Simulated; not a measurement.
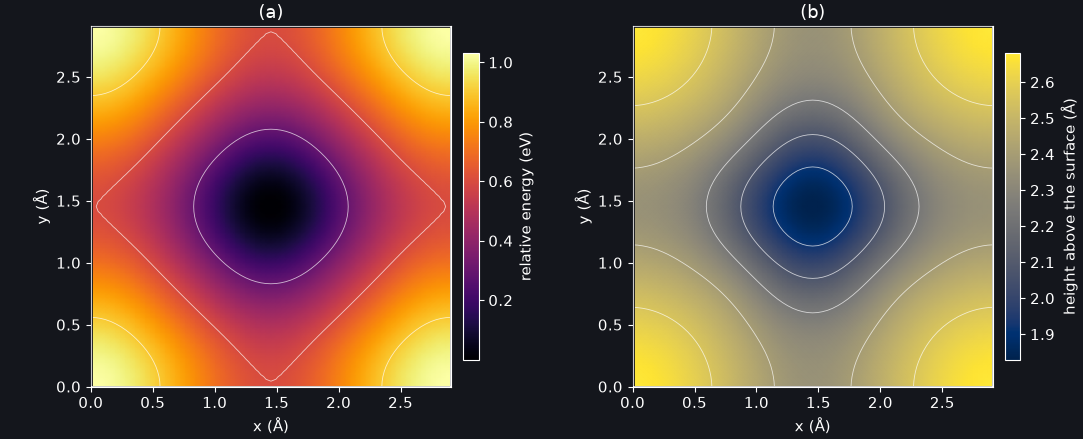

Si on a Ti(100) slab cut from the Fm-3m phase, its upper half relaxed before the scan (3 atoms of substrate and one adsorbate in a 1 × 1 cell). 
- Si is moved over the surface cell; relaxed at each place: the height of the adsorbate's atoms; substrate rigid; the origin of the map has the adsorbate above Ti3.
- Places are given modulo a cell vector. The map is drawn in real space over the plane of the surface.
- The scan uses a 6 × 6 grid; 10 points were computed and 26 follow by symmetry.
- All energies are given in eV relative to the lowest grid point.
- With one adsorbate in each 1 × 1 cell, its nearest image is 2.9 Å away, so neighbouring adsorbates interact.
- The calculation used DFT PBE, scalar-relativistic, plane waves, PAW. Settings: cutoff 420 eV, k-mesh 9×9×1, gaussian smearing 0.1 eV, no spin polarisation.

Panel (a) is the energy and panel (b) the computed height above the surface on the same grid.

In the figure: a smooth colour map with a few white contour lines, the outline of one cell of the plane. Between grid points the surface is interpolated.

> How does the height above the surface vary over the map, and what is it at the lowest grid point?

It runs from 1.83 Å at a fourfold hollow over a second-layer Ti atom, (3/6, 3/6) of the cell vectors to 2.68 Å at the top site over a surface Ti atom, (0/6, 0/6) of the cell vectors. At the lowest grid point, a fourfold hollow over a second-layer Ti atom, (3/6, 3/6) of the cell vectors, it is 1.83 Å.

PAW datasets: the set soft_1.

Time and hardware: the run behind this (4 atoms in its input) needed 6.4 min (wall time) on one thread of Arm Neoverse V1. Launch command: `dft run input.yaml --threads 1 --pin off --max-ram 3072MiB --backend cpu --events-out ev --progress --plain --runs-dir out`. The host was shared with other jobs. The program was a development build.
